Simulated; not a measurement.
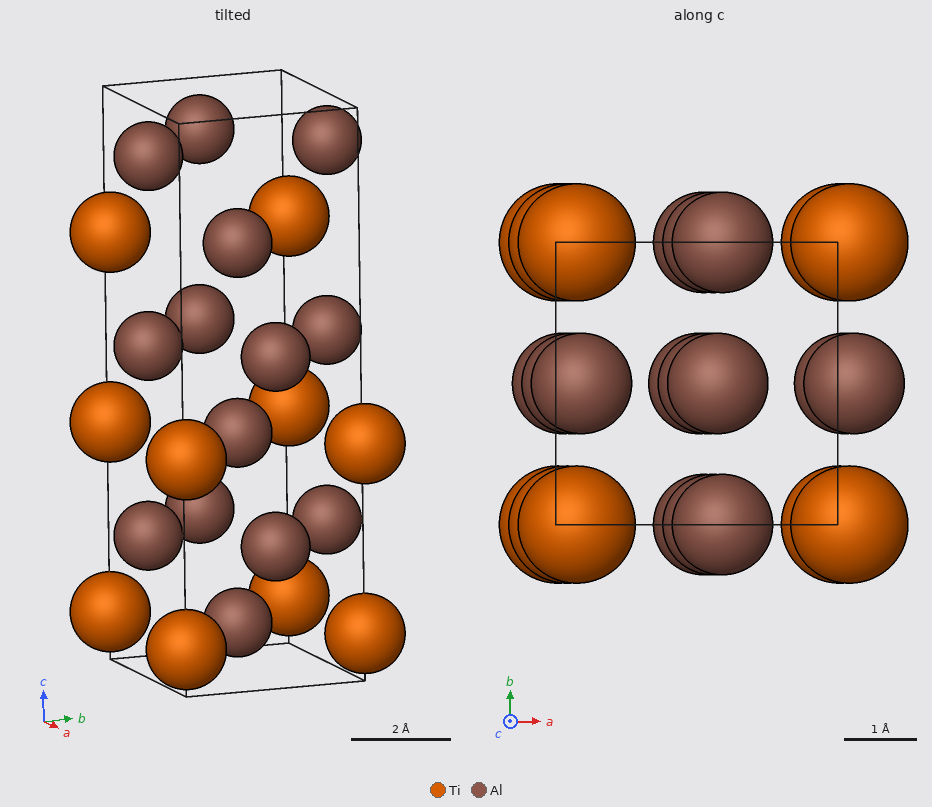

The structure above is drawn in spheres-only style and viewed slightly off an axis and along the c axis. The conventional unit cell is drawn as a box.

TiAl3, space group Pm (No. 6), a = 3.95 Å, b = 3.95 Å, c = 11.85 Å, α = 90.00°, β = 91.91°, γ = 90.00°.

Electronic-structure method: DFT PBEsol, scalar-relativistic, plane waves, PAW. Parameters: plane waves to 420 eV, k-points about 0.13 Å⁻¹ apart, Gaussian smearing of 0.15 eV, no spin polarisation.

Is it conducting or gapped at this level?

Answer. No gap: in this calculation bands cross the Fermi level.

What is the computed pressure?

Answer. The computed pressure is 0.8 GPa (compressed: it would expand). The stress isn't hydrostatic: its largest component is 2.8 GPa in size.

The model was built from a structure listed in the Materials Project. The cell was then strained or its atoms displaced on purpose. It went into a calculation with the program.

At this level of theory the run's own cell isn't at rest (force components up to 1.0 eV/Å), so its distances can differ from those at equilibrium, the more so the softer the solid.

Run time: a run of the PBEsol single point behind this (12 atoms in its input) took 72 s of wall time on 2 threads of Arm Neoverse V2, with a peak memory of 1.2 GiB. Launch command: `dft run input.yaml --threads 2 --pin off --max-ram 5120MiB --backend cpu --events-out ev --progress --plain --runs-dir out`. The host was shared with other jobs. The program was a development build.
